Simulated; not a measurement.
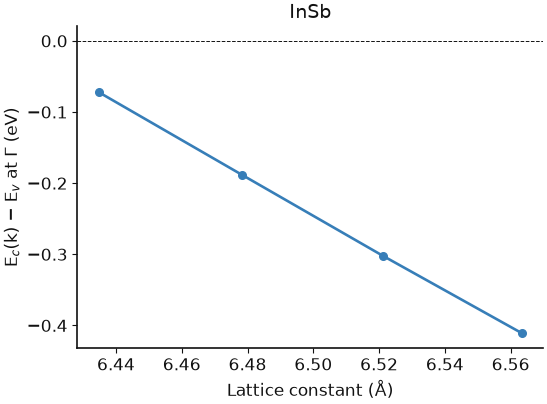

Lowest conduction level at Γ, counted from the valence-band top at Γ. A negative value at Γ means that the s-like level, then filled, lies under the p-like triplet: the bands are inverted and there is no gap.

System: zincblende InSb, space group F-43m, 2 atoms in the primitive cell. The cell is scaled uniformly. Computed with an electronic-structure code: PBE, all-electron LAPW, no spin polarisation, no spin-orbit coupling, 9×9×9 k mesh, Fermi-Dirac smearing of 0.05 eV.

Q: How does this level move from a = 6.435 Å to a = 6.563 Å?

A: Γ falls by 0.34 eV.

Q: What is the deformation potential dE/d ln V?

A: A straight line against ln V has a slope of −5.7 eV at Γ.

The values:
```
       cell  Γ (eV)  pressure (GPa)
a = 6.435 Å   −0.07             4.2
a = 6.478 Å   −0.19             3.2
a = 6.521 Å   −0.30             2.2
a = 6.563 Å   −0.41             1.3
```

Spin-orbit coupling is left out, which matters for Sb and In. Measured InSb has a positive gap at its own volume; this functional understates it.

Run times: 4 timed runs behind this (inputs of 2 atoms) took 19 to 35 s of wall time each, on one thread (processor not recorded). The program was a development build.
